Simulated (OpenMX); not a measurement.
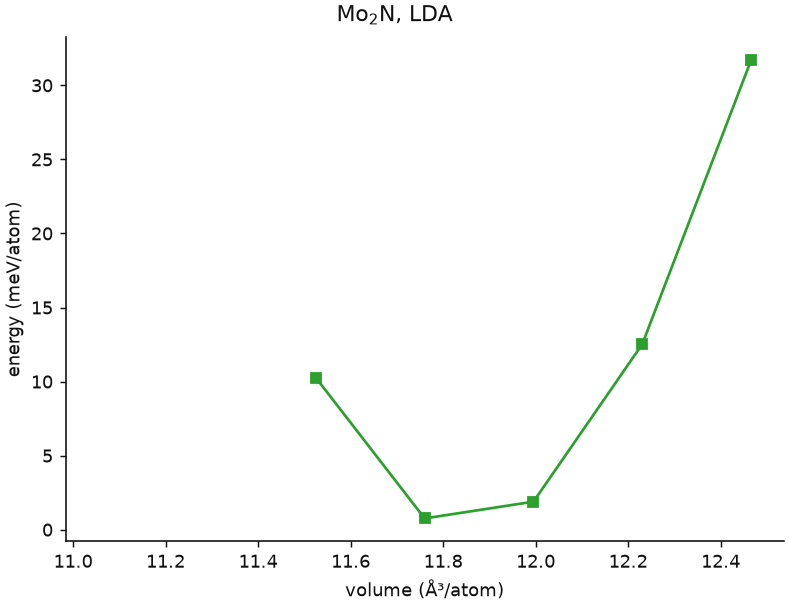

The plot gives the computed energy against volume for Mo₂N, space group I4_1/amd (No. 141).

Cell as given: a = 4.982 Å, b = 4.982 Å, c = 4.982 Å, α = 130.14°, β = 130.14°, γ = 73.18°; 6 atoms.

Method: DFT in numerical atomic orbitals with pseudopotentials, no spin polarisation; energies at scaled volumes of the given cell, shape and fractions fixed, counted from the fit's minimum, third-order Birch-Murnaghan fit (OpenMX 3.8.5). Level: LDA.

| setting | value |
| --- | --- |
| k mesh | 9×9×9 |
| occupations | Fermi–Dirac |
| smearing width | 0.05 eV |
| potentials | OpenMX 2013 LDA set |
| program settings | basis standard, basis files Mo Mo7.0-s3p2d2, basis files N N6.0-s2p2d1, grid cutoff 5442.28 eV, grid points 45-45-36 |

The points at volume 11.05 Å³/atom and 11.29 Å³/atom are left out of the plot. What values does the calculation give there?

```csv
volume (Å³/atom),energy (meV/atom)
11.05,66.12
11.29,31.60
```

Caveats: the atomic fractions, and in a volume scan the shape, are frozen while scaling, which makes layered, chain and framework solids too stiff.

Timing: 7 of the runs behind this (LDA single point; inputs of 6 atoms) needed 6.7 to 8.7 min of wall time each (median 7.3 min), on one thread of AMD EPYC 7R43 (Zen 3). Launch command: `openmx Mo2N.dat -nt 1 > Mo2N.std`. The hosts were shared with other jobs.
